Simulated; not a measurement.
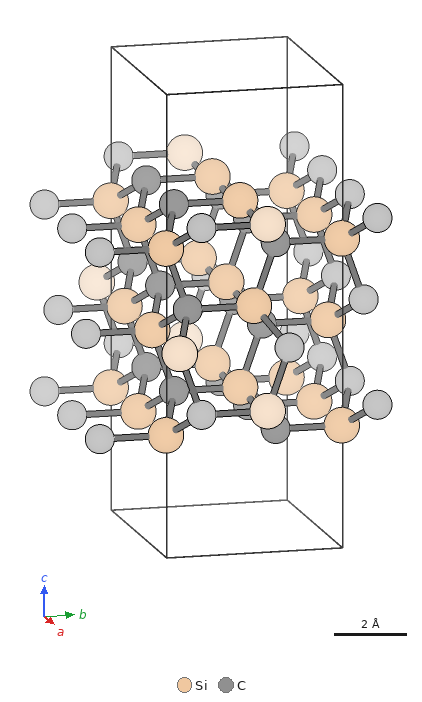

The input geometry (ball-and-stick view of the 2 × 1 repeat of the cell, with the vacuum cut short, seen slightly off an axis; neighbours outside the cell are drawn fainter). An atom can appear more than once, as a periodic image.

SiC: geometry relaxation (part 1 of 3)

The run: geometry relaxation of SiC (slab, 12 atoms in the cell). Method and program: DFT r2SCAN, scalar-relativistic, plane waves, PAW, no spin polarisation.

The structure derives from an entry of the Crystallography Open Database. The input holds or restrains some coordinates. It belongs to a series of runs on one base structure; here: clean slab, lower half held.

**Output**
```
Engine: dft, aarch64-unknown-linux-gnu
Pseudopotentials: kind: paw
Pseudopotential: Si, paw, valence charge 4, recommended cutoff 500 eV (meta_gga), Si.paw
Pseudopotential: C, paw, valence charge 4, recommended cutoff 500 eV (meta_gga), C.paw
Functional definition: r2SCAN
  parameter k0 = 0.174
  parameter k1 = 0.065
  parameter a1 = 4.9479
  exchange = r2scan_x(k0 = k0, k1 = k1, a1 = a1)
  correlation = r2scan_c
Crystal: 12 atoms, lattice volume = 360.378 Å³
Basis set: ecut = 500 eV, 9209 PW (Γ), exchange–correlation on 96×160×720 points (64 copies of the dense FFT grid, shifted against one another)
Bands: 36, of which v1, the nominal top of the filled ones, is band 24 counted from 1 (23 counted from 0)
Symmetry: 2 space group operations
k-points: 15 of 45 (time reversal used)
Non-local potential: Si, projectors of the file, l = 0: 2, l = 1: 2, l = 2: 2
Non-local potential: C, projectors of the file, l = 0: 2, l = 1: 2, l = 2: 1
PAW form: soft (Blöchl's): semilocal exchange-correlation on the pseudo side does not see the compensation charge
PAW frozen core: Si, regenerated for the run's functional (the file was generated under x = pbe(κ = 0.804, μ = 0.2195149727645171), c = pbe(β = 0.06672455060314922))
PAW frozen core: C, regenerated for the run's functional (the file was generated under x = pbe(κ = 0.804, μ = 0.2195149727645171), c = pbe(β = 0.06672455060314922))
PAW one-centre angular grid: Si, 302 points (default); XC on 160 Gauss nodes
PAW one-centre angular grid: C, 302 points (default); XC on 239 of its mesh's 2573 points in the sphere
Initial density: superposition of atomic densities (neutral atoms: chi_scale 0, normalization atom), corrected by the library's trained network
Initial wavefunctions: pseudopotential atomic-orbital guess
Functional: x = r2scan, c = r2scan; τ floored in thin density (d = 2e-4 eV/Å³)
SCF iter   1: F=—  HF=-5341.219438 eV  |F-HF|=—  |Δ(HF+E_count)|=         —  Δρ=5.62e-3  dr2=1.04e-1  dr2_τ=1.00e0  ethr=1.77e-3  p=0.000 e·Å  D=5.58e-14 V/Å  ΔV_dip=-0.00 eV  dr2_dipole=2.64e-9  V_vac-E_F(+/−)=5.09/5.09 eV  ⟨swp⟩=8.7  Hψ=3472  notcnv=0  defer=36
efield: sawtooth ramp at fractional position 0.9800 (placed from the atoms, in the widest stretch of the axis that holds none; the zero of the levels goes with the place), width 0.0400; the density the first Hamiltonian is built on has a dipole p = 0.000 e·Å; the dipole correction subtracts the counter field D = 5.58e-14 V/Å, which shifts the + side's vacuum level by -0.00 eV against the − side's; the planar-averaged density in the ramp window peaks in size at 3.0e-6 e/Å³
preconditioner: auto → Resta (q_TF=auto, 1.950 Å⁻¹)  ε∞=2.4  [insulator: Δε(μ)=0.717 eV  Ē_g=11.368 eV  σ=0.050 eV  W_gap=1.00  n_scr=36 (ndim 8)  ℏωp=13.6 eV  f_vac=0.564  D(μ)=0.00/eV (n_scr^D=0)  ε∞_Penn≈2.4  vacuum switching on, ρ_ref=9.4e-3 e/Å³]
SCF iter   2: F=—  HF=-5341.468685 eV  |F-HF|=—  |Δ(HF+E_count)|=   2.49e-1  Δρ=3.82e-3  dr2=3.67e-2  dr2_τ=9.20e-4  ethr=2.17e-4  p=-0.000 e·Å  D=-1.28e-5 V/Å  ΔV_dip=0.00 eV  dr2_dipole=1.36e-9  V_vac-E_F(+/−)=5.05/5.05 eV  ⟨swp⟩=3.1  Hψ=1164  notcnv=0  defer=100
SCF iter   3: F=—  HF=-5341.467794 eV  |F-HF|=—  |Δ(HF+E_count)|=   8.91e-4  Δρ=1.69e-3  dr2=1.17e-2  dr2_τ=5.69e-4  ethr=7.64e-5  p=-0.000 e·Å  D=-2.87e-6 V/Å  ΔV_dip=0.00 eV  dr2_dipole=1.48e-11  V_vac-E_F(+/−)=5.12/5.12 eV  ⟨swp⟩=2.9  Hψ=823  notcnv=0  defer=100
SCF iter   4: F=—  HF=-5341.467768 eV  |F-HF|=—  |Δ(HF+E_count)|=   2.63e-5  Δρ=4.30e-4  dr2=1.47e-3  dr2_τ=1.15e-4  ethr=2.44e-5  p=0.000 e·Å  D=2.71e-6 V/Å  ΔV_dip=-0.00 eV  dr2_dipole=5.23e-10  V_vac-E_F(+/−)=5.14/5.14 eV  ⟨swp⟩=2.4  Hψ=845  notcnv=0  defer=100
SCF iter   5: F=—  HF=-5341.467561 eV  |F-HF|=—  |Δ(HF+E_count)|=   2.07e-4  Δρ=1.20e-4  dr2=6.65e-5  dr2_τ=3.02e-6  ethr=3.07e-6  p=0.000 e·Å  D=5.32e-6 V/Å  ΔV_dip=-0.00 eV  dr2_dipole=2.70e-9  V_vac-E_F(+/−)=5.13/5.13 eV  ⟨swp⟩=2.4  Hψ=808  notcnv=0  defer=100
SCF iter   6: F=-5341.467584 eV  HF=-5341.467577 eV  |F-HF|=6.41e-6  |Δ(HF+E_count)|=   1.63e-5  Δρ=4.35e-5  dr2=8.23e-6  dr2_τ=5.22e-7  ethr=4.69e-8  p=-0.000 e·Å  D=-8.56e-6 V/Å  ΔV_dip=0.00 eV  dr2_dipole=7.42e-9  V_vac-E_F(+/−)=5.13/5.13 eV  ⟨swp⟩=30.1  Hψ=7643  notcnv=0
SCF 1 converged in 6 iterations: F = -5341.467584 eV  dr2 = 8.23e-6
  greatest PAW one-centre occupation: 0.664 electrons in one spin orbital (limit 2), on the C atom at site 3 (counted from 0), in its partial waves of l = 0
relax step   1: F+E_penalty+E_count = -5341.46758350 eV  Δ(F+E_penalty+E_count) = +0.000e0 eV  max|allowed force component| = 2.664e0 eV/Å  Δτ_max = 0.0000 Å  (6 SCF iters, dr2 threshold 2.25e-5 eV, accepted)
Initial density: handed on by an earlier stage of this run
Initial wavefunctions: those handed on with the density
iter 1 solved again at ethr=5.76e-4 eV; its pass at ethr=3.10e-3 eV (dr2=2.76e-1 eV) is discarded
SCF iter   1: F=—  HF=-5342.001395 eV  |F-HF|=—  |Δ(HF+E_count)|=         —  Δρ=7.25e-3  dr2=2.85e-1  dr2_τ=1.24e-1  ethr=5.76e-4  p=-0.000 e·Å  D=-8.57e-6 V/Å  ΔV_dip=0.00 eV  dr2_dipole=9.57e-3  V_vac-E_F(+/−)=5.15/5.15 eV  ⟨swp⟩=2.4  Hψ=2567  notcnv=0  defer=91
efield: sawtooth ramp at fractional position 0.9800 (handed on by an earlier solve), width 0.0400; the density the first Hamiltonian is built on has a dipole p = -0.000 e·Å; the dipole correction subtracts the counter field D = -8.57e-6 V/Å, which shifts the + side's vacuum level by +0.00 eV against the − side's; the planar-averaged density in the ramp window peaks in size at 2.7e-8 e/Å³
preconditioner: auto → Resta (q_TF=auto, 1.950 Å⁻¹)  ε∞=2.4  [insulator: Δε(μ)=0.809 eV  Ē_g=11.516 eV  σ=0.050 eV  W_gap=1.00  n_scr=36 (ndim 8)  ℏωp=13.6 eV  f_vac=0.572  D(μ)=0.00/eV (n_scr^D=0)  ε∞_Penn≈2.4  vacuum switching on, ρ_ref=9.6e-3 e/Å³]
SCF iter   2: F=—  HF=-5342.006913 eV  |F-HF|=—  |Δ(HF+E_count)|=   5.52e-3  Δρ=3.16e-3  dr2=5.30e-2  dr2_τ=5.35e-3  ethr=5.76e-4  p=0.041 e·Å  D=2.08e-2 V/Å  ΔV_dip=-0.48 eV  dr2_dipole=6.51e-3  V_vac-E_F(+/−)=4.70/5.18 eV  ⟨swp⟩=3.1  Hψ=903  notcnv=0  defer=91
SCF iter   3: F=—  HF=-5342.001459 eV  |F-HF|=—  |Δ(HF+E_count)|=   5.45e-3  Δρ=1.71e-3  dr2=1.14e-2  dr2_τ=1.80e-4  ethr=1.10e-4  p=0.011 e·Å  D=5.59e-3 V/Å  ΔV_dip=-0.13 eV  dr2_dipole=1.08e-3  V_vac-E_F(+/−)=5.01/5.14 eV  ⟨swp⟩=2.7  Hψ=900  notcnv=0  defer=91
SCF iter   4: F=—  HF=-5342.003300 eV  |F-HF|=—  |Δ(HF+E_count)|=   1.84e-3  Δρ=9.44e-4  dr2=1.12e-2  dr2_τ=1.59e-4  ethr=2.38e-5  p=0.028 e·Å  D=1.39e-2 V/Å  ΔV_dip=-0.32 eV  dr2_dipole=3.84e-3  V_vac-E_F(+/−)=4.87/5.19 eV  ⟨swp⟩=2.7  Hψ=977  notcnv=0  defer=91
SCF iter   5: F=—  HF=-5342.001945 eV  |F-HF|=—  |Δ(HF+E_count)|=   1.36e-3  Δρ=2.99e-4  dr2=2.67e-4  dr2_τ=1.15e-5  ethr=2.34e-5  p=0.014 e·Å  D=7.11e-3 V/Å  ΔV_dip=-0.17 eV  dr2_dipole=1.28e-5  V_vac-E_F(+/−)=5.00/5.16 eV  ⟨swp⟩=2.1  Hψ=605  notcnv=0  defer=91
SCF iter   6: F=—  HF=-5342.002060 eV  |F-HF|=—  |Δ(HF+E_count)|=   1.15e-4  Δρ=1.19e-4  dr2=6.79e-5  dr2_τ=3.80e-6  ethr=5.57e-7  p=0.013 e·Å  D=6.66e-3 V/Å  ΔV_dip=-0.15 eV  dr2_dipole=2.24e-6  V_vac-E_F(+/−)=5.00/5.16 eV  ⟨swp⟩=2.7  Hψ=1029  notcnv=0  defer=91
SCF iter   7: F=-5342.002074 eV  HF=-5342.002072 eV  |F-HF|=2.60e-6  |Δ(HF+E_count)|=   1.17e-5  Δρ=3.17e-5  dr2=3.91e-6  dr2_τ=2.22e-7  ethr=1.42e-7  p=0.013 e·Å  D=6.42e-3 V/Å  ΔV_dip=-0.15 eV  dr2_dipole=1.37e-7  V_vac-E_F(+/−)=5.01/5.16 eV  ⟨swp⟩=29.7  Hψ=7405  notcnv=0
SCF 2 converged in 7 iterations: F = -5342.002074 eV  dr2 = 3.91e-6
  greatest PAW one-centre occupation: 0.667 electrons in one spin orbital (limit 2), on the C atom at site 9 (counted from 0), in its partial waves of l = 0
relax step   2: F+E_penalty+E_count = -5342.00207445 eV  Δ(F+E_penalty+E_count) = -5.345e-1 eV  max|allowed force component| = 1.734e0 eV/Å  Δτ_max = 0.1837 Å  (7 SCF iters, dr2 threshold 1.00e-4 eV, accepted)
iter 1 solved again at ethr=6.30e-4 eV; its pass at ethr=3.10e-3 eV (dr2=3.02e-1 eV) is discarded
SCF iter   1: F=—  HF=-5342.195193 eV  |F-HF|=—  |Δ(HF+E_count)|=         —  Δρ=8.40e-3  dr2=3.05e-1  dr2_τ=1.26e-1  ethr=6.30e-4  p=0.013 e·Å  D=6.42e-3 V/Å  ΔV_dip=-0.15 eV  dr2_dipole=2.67e-4  V_vac-E_F(+/−)=5.01/5.16 eV  ⟨swp⟩=1.7  Hψ=2337  notcnv=0  defer=99
efield: sawtooth ramp at fractional position 0.9800 (handed on by an earlier solve), width 0.0400; the density the first Hamiltonian is built on has a dipole p = 0.013 e·Å; the dipole correction subtracts the counter field D = 6.42e-3 V/Å, which shifts the + side's vacuum level by -0.15 eV against the − side's; the planar-averaged density in the ramp window peaks in size at 1.2e-8 e/Å³
preconditioner: auto → Resta (q_TF=auto, 1.950 Å⁻¹)  ε∞=2.4  [insulator: Δε(μ)=0.823 eV  Ē_g=11.607 eV  σ=0.050 eV  W_gap=1.00  n_scr=36 (ndim 8)  ℏωp=13.6 eV  f_vac=0.575  D(μ)=0.00/eV (n_scr^D=0)  ε∞_Penn≈2.4  vacuum switching on, ρ_ref=9.8e-3 e/Å³]
SCF iter   2: F=—  HF=-5342.151689 eV  |F-HF|=—  |Δ(HF+E_count)|=   4.35e-2  Δρ=2.89e-3  dr2=3.41e-2  dr2_τ=5.54e-3  ethr=6.30e-4  p=0.008 e·Å  D=3.82e-3 V/Å  ΔV_dip=-0.09 eV  dr2_dipole=2.01e-3  V_vac-E_F(+/−)=5.07/5.16 eV  ⟨swp⟩=3.0  Hψ=894  notcnv=0  defer=99
SCF iter   3: F=—  HF=-5342.146285 eV  |F-HF|=—  |Δ(HF+E_count)|=   5.40e-3  Δρ=1.46e-3  dr2=8.59e-3  dr2_τ=4.30e-4  ethr=7.11e-5  p=0.029 e·Å  D=1.44e-2 V/Å  ΔV_dip=-0.34 eV  dr2_dipole=9.32e-4  V_vac-E_F(+/−)=4.83/5.17 eV  ⟨swp⟩=2.3  Hψ=1042  notcnv=0  defer=99
SCF iter   4: F=—  HF=-5342.146352 eV  |F-HF|=—  |Δ(HF+E_count)|=   6.71e-5  Δρ=4.69e-4  dr2=2.15e-3  dr2_τ=2.82e-5  ethr=1.79e-5  p=0.017 e·Å  D=8.30e-3 V/Å  ΔV_dip=-0.19 eV  dr2_dipole=8.21e-4  V_vac-E_F(+/−)=4.95/5.15 eV  ⟨swp⟩=2.0  Hψ=857  notcnv=0  defer=99
SCF iter   5: F=—  HF=-5342.146285 eV  |F-HF|=—  |Δ(HF+E_count)|=   6.65e-5  Δρ=2.45e-4  dr2=2.57e-4  dr2_τ=7.18e-6  ethr=4.48e-6  p=0.025 e·Å  D=1.26e-2 V/Å  ΔV_dip=-0.29 eV  dr2_dipole=4.74e-5  V_vac-E_F(+/−)=4.87/5.16 eV  ⟨swp⟩=2.4  Hψ=751  notcnv=0  defer=99
SCF iter   6: F=-5342.146372 eV  HF=-5342.146368 eV  |F-HF|=3.28e-6  |Δ(HF+E_count)|=   8.30e-5  Δρ=8.34e-5  dr2=2.73e-5  dr2_τ=7.83e-7  ethr=2.08e-7  p=0.024 e·Å  D=1.20e-2 V/Å  ΔV_dip=-0.28 eV  dr2_dipole=1.23e-6  V_vac-E_F(+/−)=4.88/5.16 eV  ⟨swp⟩=27.0  Hψ=7187  notcnv=0
SCF 3 converged in 6 iterations: F = -5342.146372 eV  dr2 = 2.73e-5
  greatest PAW one-centre occupation: 0.677 electrons in one spin orbital (limit 2), on the C atom at site 11 (counted from 0), in its partial waves of l = 0
relax step   3: F+E_penalty+E_count = -5342.14637166 eV  Δ(F+E_penalty+E_count) = -1.443e-1 eV  max|allowed force component| = 2.218e0 eV/Å  Δτ_max = 0.1495 Å  (6 SCF iters, dr2 threshold 1.00e-4 eV, accepted)
SCF iter   1: F=—  HF=-5342.216661 eV  |F-HF|=—  |Δ(HF+E_count)|=         —  Δρ=3.02e-3  dr2=3.94e-2  dr2_τ=1.51e-2  ethr=5.55e-4  p=0.024 e·Å  D=1.20e-2 V/Å  ΔV_dip=-0.28 eV  dr2_dipole=3.25e-5  V_vac-E_F(+/−)=4.87/5.15 eV  ⟨swp⟩=3.0  Hψ=1246  notcnv=0  defer=95
efield: sawtooth ramp at fractional position 0.9800 (handed on by an earlier solve), width 0.0400; the density the first Hamiltonian is built on has a dipole p = 0.024 e·Å; the dipole correction subtracts the counter field D = 1.20e-2 V/Å, which shifts the + side's vacuum level by -0.28 eV against the − side's; the planar-averaged density in the ramp window peaks in size at 1.9e-8 e/Å³
preconditioner: auto → Resta (q_TF=auto, 1.950 Å⁻¹)  ε∞=2.4  [insulator: Δε(μ)=0.816 eV  Ē_g=11.559 eV  σ=0.050 eV  W_gap=1.00  n_scr=36 (ndim 8)  ℏωp=13.6 eV  f_vac=0.576  D(μ)=0.00/eV (n_scr^D=0)  ε∞_Penn≈2.4  vacuum switching on, ρ_ref=9.7e-3 e/Å³]
SCF iter   2: F=—  HF=-5342.209114 eV  |F-HF|=—  |Δ(HF+E_count)|=   7.55e-3  Δρ=9.77e-4  dr2=4.25e-3  dr2_τ=4.24e-4  ethr=8.22e-5  p=0.026 e·Å  D=1.29e-2 V/Å  ΔV_dip=-0.30 eV  dr2_dipole=3.47e-4  V_vac-E_F(+/−)=4.86/5.16 eV  ⟨swp⟩=2.3  Hψ=1087  notcnv=0  defer=99
SCF iter   3: F=—  HF=-5342.208357 eV  |F-HF|=—  |Δ(HF+E_count)|=   7.57e-4  Δρ=5.22e-4  dr2=1.75e-3  dr2_τ=8.64e-5  ethr=8.85e-6  p=0.015 e·Å  D=7.63e-3 V/Å  ΔV_dip=-0.18 eV  dr2_dipole=3.27e-4  V_vac-E_F(+/−)=4.97/5.15 eV  ⟨swp⟩=2.1  Hψ=752  notcnv=0  defer=99
SCF iter   4: F=—  HF=-5342.208214 eV  |F-HF|=—  |Δ(HF+E_count)|=   1.43e-4  Δρ=1.86e-4  dr2=3.09e-4  dr2_τ=6.09e-6  ethr=3.64e-6  p=0.021 e·Å  D=1.05e-2 V/Å  ΔV_dip=-0.24 eV  dr2_dipole=1.24e-4  V_vac-E_F(+/−)=4.91/5.16 eV  ⟨swp⟩=2.4  Hψ=817  notcnv=0  defer=99
SCF iter   5: F=-5342.208203 eV  HF=-5342.208208 eV  |F-HF|=5.73e-6  |Δ(HF+E_count)|=   5.62e-6  Δρ=8.35e-5  dr2=3.12e-5  dr2_τ=1.71e-6  ethr=2.08e-7  p=0.018 e·Å  D=8.83e-3 V/Å  ΔV_dip=-0.20 eV  dr2_dipole=8.74e-7  V_vac-E_F(+/−)=4.95/5.15 eV  ⟨swp⟩=25.3  Hψ=6916  notcnv=0
SCF 4 converged in 5 iterations: F = -5342.208203 eV  dr2 = 3.12e-5
  greatest PAW one-centre occupation: 0.672 electrons in one spin orbital (limit 2), on the C atom at site 11 (counted from 0), in its partial waves of l = 0
relax step   4: F+E_penalty+E_count = -5342.20820264 eV  Δ(F+E_penalty+E_count) = -6.183e-2 eV  max|allowed force component| = 9.688e-2 eV/Å  Δτ_max = 0.0350 Å  (5 SCF iters, dr2 threshold 1.00e-4 eV, accepted)
```

Timing: a run of the r2SCAN relaxation behind this (12 atoms in its input) needed 1.8 min of wall time on 4 threads of Arm Neoverse V1, with a peak memory of 1.4 GiB. The command was `dft run input.yaml --threads 4 --pin off --max-ram 10240MiB --backend cpu --events-out ev --progress --plain --runs-dir out`. The host was shared, and the program was a development build.
